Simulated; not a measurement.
System: YOF, space group R-3m (No. 166).

Input file:
```
crystal:
  lattice:
    - [1.8688094564, 1.0789576427, 6.191305601]
    - [-1.8688094564, 1.0789576427, 6.191305601]
    - [0.0, -2.1579152854, 6.191305601]
  atoms:
    - { symbol: "Y", position: [0.2417994739, 0.2417994739, 0.2417994739] }
    - { symbol: "Y", position: [0.7582005261, 0.7582005261, 0.7582005261] }
    - { symbol: O, position: [0.1212007852, 0.1212007852, 0.1212007852] }
    - { symbol: O, position: [0.8787992148, 0.8787992148, 0.8787992148] }
    - { symbol: F, position: [0.3695825568, 0.3695825568, 0.3695825568] }
    - { symbol: F, position: [0.6304174432, 0.6304174432, 0.6304174432] }
basis:
  ecutwfc: 420
kpoints:
  mp_grid: { grid: [6, 6, 6] }
hamiltonian:
  xc: lda
scf:
  occupations: { method: fixed }
output:
  forces: true
  stress: true
  eigenvalues: true
elastic:
  mode: relaxed_ion
  stencil: two_point
```

Run as:
```bash
dft run input.yaml --threads 2 --pin off --max-ram 7168MiB --backend cpu --events-out ev --progress --plain --runs-dir out
```

Method: elastic stress-strain coefficients at zero temperature from small strains of the given cell, Voigt order xx yy zz yz xz xy, Cartesian axes of the cell vectors; plane waves with PAW datasets, Γ-centred k mesh. Level: LDA, no spin polarisation.

- wave cutoff: 420 eV
- k mesh: 6×6×6
- occupations: fixed
- ions: relaxed
- strain amplitude: 0.002

Describe the result: the linear compressibility under hydrostatic pressure as a function of direction in the xy, xz and yz planes.

The linear compressibility is 1.93, 1.93 and 2.4 1/TPa along x, y and z. Over all directions E runs from 149 to 258 GPa, a ratio of 1.73. E is 177 GPa along x, 177 GPa along y and 170 GPa along z, and 234 GPa along the body diagonal x + y + z. The Hill averages are K = 160 GPa and G = 74 GPa, Poisson's ratio 0.30; K/G = 2.17.

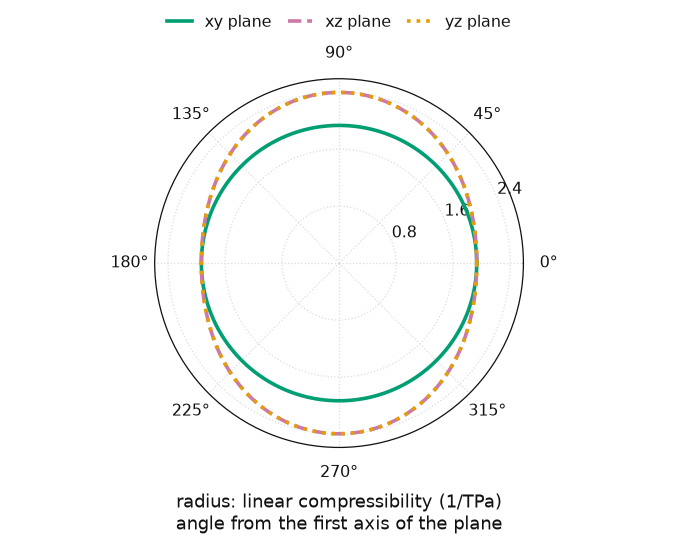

Run time: the LDA elastic-constant run behind this (6 atoms in its input) took 27 s on 2 threads of AMD EPYC 9R45 (Zen 5), with a peak memory of 0.54 GiB. The host was shared with other jobs. The program was a development build.
